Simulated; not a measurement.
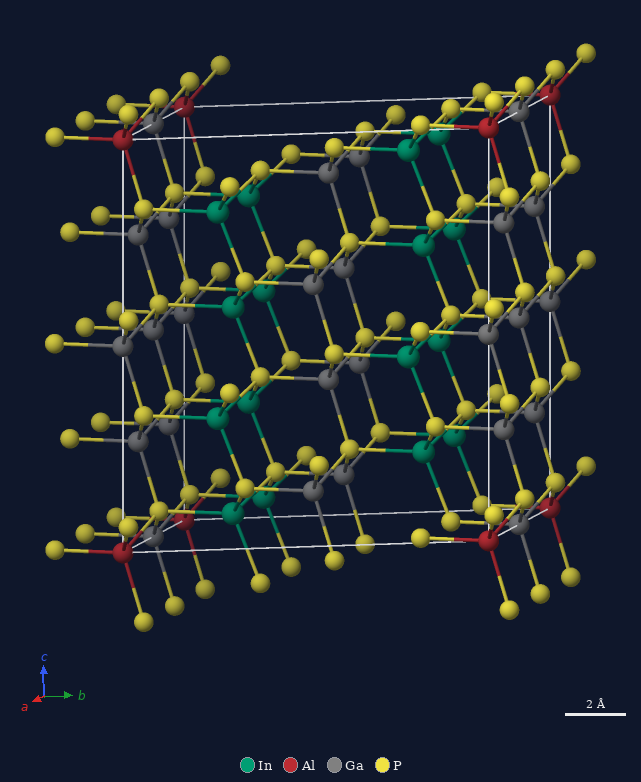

**Figure 1.** The structure as given in the input (ball-and-stick view of the cell of the calculation, seen slightly off an axis; bonded neighbours outside the cell are drawn too). An atom can appear more than once, as a periodic image.

# Single-point calculation of AlIn₁₆Ga₁₅P₃₂ (part 1 of 3)

- system: AlIn₁₆Ga₁₅P₃₂ (defect cell, 64 atoms in the cell)
- method: DFT PBE, scalar-relativistic, plane waves, PAW, spin-polarised

The structure derives from a Materials Project entry.

### What the program printed
```
Engine: dft, aarch64-unknown-linux-gnu
Pseudopotentials: kind: paw
Pseudopotential: In, paw, valence charge 13, recommended cutoff 420 eV (normal), In.paw
Pseudopotential: Al, paw, valence charge 3, recommended cutoff 420 eV (normal), Al.paw
Pseudopotential: Ga, paw, valence charge 13, recommended cutoff 420 eV (normal), Ga.paw
Pseudopotential: P, paw, valence charge 5, recommended cutoff 420 eV (normal), P.paw
Functional definition: PBE
  parameter kappa = 0.804
  parameter beta = 0.06672455060314922
  exchange = pbe_x(kappa = kappa, mu = beta*pi^2/3)
  correlation = pbe_c(beta = beta)
Crystal: 64 atoms, lattice volume = 1511.386 Å³
Basis set: ecut = 420 eV, 29543 PW (Γ), exchange–correlation on 120×192×192 points (8 copies of the dense FFT grid, shifted against one another)
Bands: 348, of which v1, the nominal top of the filled ones, is band 283 counted from 1 (282 counted from 0)
Symmetry: 1 space group operations
Space group: P1 (ITA 1), of the structure as read, at distance tolerance 1.1e-4 Å
Magnetic group: BNS 1.1 (UNI 1), of the structure as read, at distance tolerance 1.1e-4 Å
k-points: 2
Non-local potential: In, projectors of the file, l = 0: 2, l = 1: 2, l = 2: 2, l = 3: 2
Non-local potential: Al, projectors of the file, l = 0: 2, l = 1: 2, l = 2: 1
Non-local potential: Ga, projectors of the file, l = 0: 2, l = 1: 2, l = 2: 3, l = 3: 1
Non-local potential: P, projectors of the file, l = 0: 2, l = 1: 2, l = 2: 2
PAW form: soft (Blöchl's): semilocal exchange-correlation on the pseudo side does not see the compensation charge
PAW one-centre angular grid: In, 590 points (default); XC on 64 Gauss nodes
PAW one-centre angular grid: Al, 110 points (default); XC on 64 Gauss nodes
PAW one-centre angular grid: Ga, 590 points (default); XC on 64 Gauss nodes
PAW one-centre angular grid: P, 110 points (default); XC on 64 Gauss nodes
Initial density: superposition of atomic densities (chi_scale 0.1, normalization cell, long waves kept (reshape's long-wave potential 0.09 eV rms))
Starting moments: Σ|m| = 1 μB on 5 of 64 sites
Initial wavefunctions: pseudopotential atomic-orbital guess
Functional: x = pbe(κ = 0.804, μ = 0.2195149727645171), c = pbe(β = 0.06672455060314922)
SCF iter   1: F=—  HF=-171059.471383 eV  |F-HF|=—  |Δ(HF+E_count)|=         —  Δρ=2.12e-2 (↑2.07e-2 ↓2.12e-2)  dr2=4.10e1  dr2_m=2.29e-2  M=0.000 μB ∫|m|=0.208 μB  β_m=0.30  ethr=3.10e-3  ⟨swp⟩=8.0  Hψ=5694  notcnv=0
preconditioner: auto → Resta (q_TF=auto, 2.316 Å⁻¹)  ε∞=4.1  [insulator: Δε(μ)=0.999 eV  Ē_g=12.854 eV  σ=0.050 eV  W_gap=1.00  n_scr=304 (ndim 8)  ℏωp=22.7 eV  f_vac=0.000  D(μ)=0.00/eV (n_scr^D=0)  ε∞_Penn≈4.1]
spin=Collinear: Resta preconditioning applied to the charge; magnetization (m = ρ↑ − ρ↓) channel mixes plain (no charge-response kernel on spin).
SCF iter   2: F=—  HF=-171052.156098 eV  |F-HF|=—  |Δ(HF+E_count)|=    7.32e0  Δρ=1.49e-2 (↑1.45e-2 ↓1.49e-2)  dr2=1.69e1  dr2_m=1.18e-2  M=0.000 μB ∫|m|=0.165 μB  β_m=0.30  ethr=3.10e-3  ⟨swp⟩=2.5  Hψ=1955  notcnv=0  defer=239
SCF iter   3: F=—  HF=-171048.468474 eV  |F-HF|=—  |Δ(HF+E_count)|=    3.69e0  Δρ=5.27e-3 (↑5.27e-3 ↓5.23e-3)  dr2=1.34e0  dr2_m=6.20e-3  M=0.000 μB ∫|m|=0.134 μB  β_m=0.30  ethr=2.98e-3  ⟨swp⟩=3.2  Hψ=1702  notcnv=0  defer=239
SCF iter   4: F=—  HF=-171048.443378 eV  |F-HF|=—  |Δ(HF+E_count)|=   2.51e-2  Δρ=1.46e-3 (↑1.44e-3 ↓1.46e-3)  dr2=1.16e-1  dr2_m=3.36e-3  M=0.000 μB ∫|m|=0.102 μB  β_m=0.30  ethr=2.36e-4  ⟨swp⟩=3.5  Hψ=2797  notcnv=0  defer=230
SCF iter   5: F=—  HF=-171048.464286 eV  |F-HF|=—  |Δ(HF+E_count)|=   2.09e-2  Δρ=9.30e-4 (↑9.23e-4 ↓9.30e-4)  dr2=4.23e-2  dr2_m=1.83e-3  M=0.000 μB ∫|m|=0.080 μB  β_m=0.30  ethr=2.06e-5  ⟨swp⟩=2.0  Hψ=1462  notcnv=0  defer=230
SCF iter   6: F=—  HF=-171048.490809 eV  |F-HF|=—  |Δ(HF+E_count)|=   2.65e-2  Δρ=5.45e-4 (↑5.25e-4 ↓5.45e-4)  dr2=1.22e-2  dr2_m=1.02e-3  M=0.000 μB ∫|m|=0.062 μB  β_m=0.30  ethr=7.47e-6  ⟨swp⟩=2.0  Hψ=2294  notcnv=0  defer=230
SCF iter   7: F=—  HF=-171048.502269 eV  |F-HF|=—  |Δ(HF+E_count)|=   1.15e-2  Δρ=2.65e-4 (↑2.65e-4 ↓2.65e-4)  dr2=2.09e-3  dr2_m=5.62e-4  M=0.000 μB ∫|m|=0.049 μB  β_m=0.30  ethr=2.15e-6  ⟨swp⟩=2.0  Hψ=2264  notcnv=0  defer=230
Mixer restart at iter 7: flushing history
spin-set hold released at iteration 7 (site moments contracting): the magnetisation degrees of freedom join the quasi-Newton model from the next iteration; the mixer history was flushed
SCF iter   8: F=—  HF=-171048.503363 eV  |F-HF|=—  |Δ(HF+E_count)|=   1.09e-3  Δρ=2.01e-4 (↑1.96e-4 ↓2.01e-4)  dr2=1.10e-3  dr2_m=3.14e-4  M=0.000 μB ∫|m|=0.038 μB  β_m=0.65  ethr=3.69e-7  ⟨swp⟩=2.0  Hψ=1420  notcnv=0  defer=230
SCF iter   9: F=—  HF=-171048.505545 eV  |F-HF|=—  |Δ(HF+E_count)|=   2.18e-3  Δρ=4.70e-5 (↑4.70e-5 ↓4.25e-5)  dr2=1.27e-4  dr2_m=7.26e-6  M=0.000 μB ∫|m|=0.009 μB  β_m=0.72  ethr=1.94e-7  ⟨swp⟩=3.0  Hψ=2430  notcnv=0  defer=230
SCF iter  10: F=—  HF=-171048.505758 eV  |F-HF|=—  |Δ(HF+E_count)|=   2.13e-4  Δρ=1.46e-5 (↑1.46e-5 ↓1.39e-5)  dr2=1.59e-5  dr2_m=5.14e-7  M=0.000 μB ∫|m|=0.002 μB  β_m=0.78  ethr=2.25e-8  ⟨swp⟩=2.0  Hψ=2294  notcnv=0  defer=230
SCF iter  11: F=—  HF=-171048.505785 eV  |F-HF|=—  |Δ(HF+E_count)|=   2.70e-5  Δρ=7.17e-6 (↑7.17e-6 ↓6.69e-6)  dr2=2.97e-6  dr2_m=1.62e-7  M=0.000 μB ∫|m|=0.001 μB  β_m=0.76  ethr=2.81e-9  ⟨swp⟩=2.0  Hψ=2524  notcnv=0  defer=230
SCF iter  12: F=—  HF=-171048.505787 eV  |F-HF|=—  |Δ(HF+E_count)|=   2.37e-6  Δρ=3.03e-6 (↑2.87e-6 ↓3.03e-6)  dr2=4.06e-7  dr2_m=2.47e-8  M=0.000 μB ∫|m|=0.000 μB  β_m=0.75  ethr=5.25e-10  ⟨swp⟩=2.0  Hψ=2294  notcnv=0  defer=230
SCF iter  13: F=—  HF=-171048.505788 eV  |F-HF|=—  |Δ(HF+E_count)|=   1.20e-7  Δρ=7.72e-7 (↑7.72e-7 ↓6.28e-7)  dr2=4.31e-8  dr2_m=4.25e-9  M=0.000 μB ∫|m|=0.000 μB  β_m=0.75  ethr=1.77e-11  ⟨swp⟩=15.0  Hψ=7085  notcnv=0
SCF iter  14: F=—  HF=-171048.505788 eV  |F-HF|=—  |Δ(HF+E_count)|=   1.12e-8  Δρ=3.14e-7 (↑3.14e-7 ↓3.11e-7)  dr2=3.05e-9  dr2_m=9.56e-10  M=0.000 μB ∫|m|=0.000 μB  β_m=0.88  ethr=7.61e-12  ⟨swp⟩=3.0  Hψ=3628  notcnv=0
SCF iter  15: F=-171048.505788 eV  HF=-171048.505788 eV  |F-HF|=4.95e-10  |Δ(HF+E_count)|=   6.32e-9  Δρ=9.73e-8 (↑8.83e-8 ↓9.73e-8)  dr2=6.86e-10  dr2_m=5.28e-11  M=0.000 μB ∫|m|=0.000 μB  ethr=1.00e-12  ⟨swp⟩=2.2  Hψ=2541  notcnv=0
SCF 1 converged in 15 iterations: F = -171048.505788 eV  dr2 = 6.86e-10
  greatest PAW one-centre occupation: 0.994 electrons in one spin orbital (limit 2), on the Ga atom at site 20 (counted from 0), in its partial waves of l = 2
```

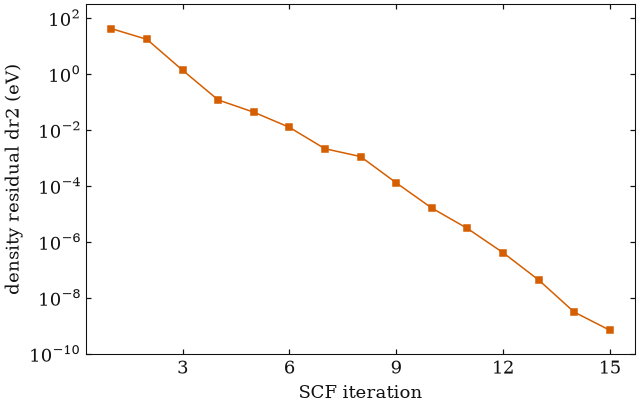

**Figure 2.** Convergence of the self-consistent field: density residual dr2 against the SCF iteration. The residual falls at every step.

```
WARN: the starting moments were not kept: the SCF closed with an absolute magnetisation of 3.6e-5 μB, where they sum to 1 μB in size (5 sites). That is at most 0.1 of that sum. Measured as dr2_m measures the in/out step, that magnetisation stands 1.8e-11 eV from none, at or under the dr2_threshold of 1.0e-7 eV: it is no larger than a step whose dr2_m would equal this threshold. The system may hold no moment; this SCF shows only that its start led to no more than that. To try another start: raise the starting moments (crystal.atoms[].spin, magnetization.per_species, magnetization.initial_magnetization, or on a non-collinear deck that types none of these the spinor_matrix: blocks that start its atoms; where the total moment is fixed, keep their sum and leave initial_magnetization as it is; typed ones take the place of any that the run laid by itself, positive ones on a crystal's lanthanoids without a Hubbard term where scf.initial_density.shell_occupations: [] is typed) or, if the notice of its spin-set hold's release reads "site moments contracting" or "site moments show no strong build", lengthen the hold (scf.mixing.spin_hold: { on: { confirm: 4 } }). Each may lead to a state that holds a moment. A second SCF, from the converged charge density, with the starting moments and any scf.initial_density.shell_occupations laid on it anew, would have followed, and was not run: the deck does not ask for one (magnetization.retry_lost_moments is false, the default). To let it run, set magnetization.retry_lost_moments: true and run the deck again, where that key's refused combinations let it; where memory then withholds it, that run's warning says so.
SCF converged after 15 iterations
Magnetization: 0.0000 μB (283.0000 up, 283.0000 down)
Absolute magnetization: 0.0000 μB (∫|ρ↑−ρ↓|, with the PAW one-centre terms)
Spin contamination: 0.0000 ħ² per cell (⟨S²⟩ above its minimum at these occupations)
Per-site moments (μB) at R_I (Å): [(1.9340032203579773e-7, 1.041496760401249), (1.8657657426514768e-7, 1.041747908696), (-2.1850783161795957e-8, 1.041261119961061), (-2.748650129939536e-8, 1.0413978349231736), (-9.35680132009018e-9, 1.041261984498895), (1.4160530741536876e-7, 1.0411150030160607), (-1.077401018716461e-8, 1.0412992098725058), (-5.78393102816158e-10, 1.0412327217554629), (-1.023607672507544e-8, 1.0410871983371703), (-1.1775805681758732e-9, 1.0413096446335126), (1.9912972018871846e-7, 1.0409901451071477), (-1.209614912724689e-8, 1.0411893704019213), (-2.276011103737954e-8, 1.0410151775293053), (2.3623408368993982e-9, 1.0411114432508708), (1.3751195291262385e-7, 1.041544613759559), (1.3947526182549768e-7, 1.0417464185265601), (2.2041909008379341e-7, 0.9772395830205376), (5.646317237199029e-7, 0.9788495260863058), (2.6908351921817724e-7, 0.9790273620435949), (-2.2983033658037464e-9, 0.9796709386260294), (2.6420362763036385e-7, 0.9801653825439731), (-5.195678846062325e-9, 0.9793452938157198), (3.302162558716413e-8, 0.9790194279120328), (-2.726091385897541e-9, 0.9792141338278132), (-9.828361130580194e-9, 0.979056388462369), (-2.6703780226534435e-9, 0.9790764601513993), (2.89904525025531e-7, 0.9788105513902312), (3.875547142286173e-9, 0.9794292567968266), (2.881672474802861e-7, 0.9790150096278957), (-6.200028443313354e-10, 0.9791747255582308), (-5.0769658108067685e-9, 0.9794397013788446), (1.1096792252992072e-8, 0.979429671839504), (-1.7448693226321745e-6, 0.9772395830205376), (1.358569478219955e-7, 0.9788495260863058), (5.4491339684961326e-8, 0.9790273620435949), (8.982105644550579e-8, 0.9796709386260294), (5.781380241178914e-8, 0.9801653825439731), (1.4024085815469354e-8, 0.9793452938157198), (6.799891181992942e-8, 0.9790194279120328), (-1.3104759460044127e-8, 0.9792141338278132), (-7.0462665396776715e-9, 0.979056388462369), (1.1323542918809352e-8, 0.9790764601513993), (4.3762498128044004e-8, 0.9788105513902312), (5.729288560132767e-8, 0.9794292567968266), (3.563458900931304e-8, 0.9790150096278957), (7.762230392206638e-9, 0.9791747255582308), (3.1142654539346785e-8, 0.9794397013788446), (6.054032479068801e-8, 0.979429671839504), (-2.1320384663261387e-6, 1.0050568990687327), (-2.1024431474311265e-6, 1.0086541726804141), (1.8556348983577226e-7, 1.011590897378135), (6.082478031267284e-8, 1.0109218743192967), (2.093523779993081e-8, 1.011007591788587), (1.3978065733339034e-7, 1.0108230839671288), (1.1583871990962624e-7, 1.0103983261017888), (6.339303998854707e-8, 1.0112486901700801), (1.284981007270645e-7, 1.0111816230743658), (2.5425563389424733e-8, 1.010974159304556), (-2.145047202262625e-6, 1.005979964741437), (2.7665166304780146e-8, 1.0111570493728637), (1.1328692599968978e-7, 1.0101136124537513), (7.271916081618036e-8, 1.0112769219754125), (1.5497841798332203e-7, 1.0106742423578163), (9.718169247730016e-8, 1.0106882644597805)]
Free energy (F): -171048.505788 eV
Harris-Foulkes:  -171048.505788 eV  (|F-HF|=4.95e-10)
Internal energy: -171048.505788 eV  (E = F + TS)
E sigma→0 (E₀):  -171048.505788 eV
Fermi energy:    6.906270 eV
--- Per-component energies (eV) ---
  E_band       = -1937.649581
  E_kinetic    = 7870.382748
  E_local      = -57180.273340  (includes V_loc(G=0)·N_el)
  E_nonlocal   = 13352.170100
  E_hartree    = 24871.552392
  E_xc         = -6468.496068
  E_vxc        = -4406.678026  (∫ρ·V_xc dr)
  E_paw        = -115027.471992  (= ΣΔE_a)
  E_vpaw       = -11316.356231  (= ΣTr[D̂ρ^β])
  E_aug_tail   = -0.001164  (compensation charges beyond the density's cutoff)
  E_ewald      = -38466.368463
  E_smearing   = -0.000000  (= −TS)
  E_closure    = -0.000000  (closes the sum)
  Σ components = -171048.505788   (vs F -171048.505788, Δ=0.00e0)
```

Cost: the run behind this (64 atoms in its input) needed 4.3 min of wall time on 8 threads of Arm Neoverse N1, with a peak memory of 8.3 GiB. Launch command: `dft run input.yaml --threads 8 --pin off --max-ram 16384MiB --backend cpu --events-out ev --progress --plain --runs-dir out`. The host was shared, and the program was a development build.
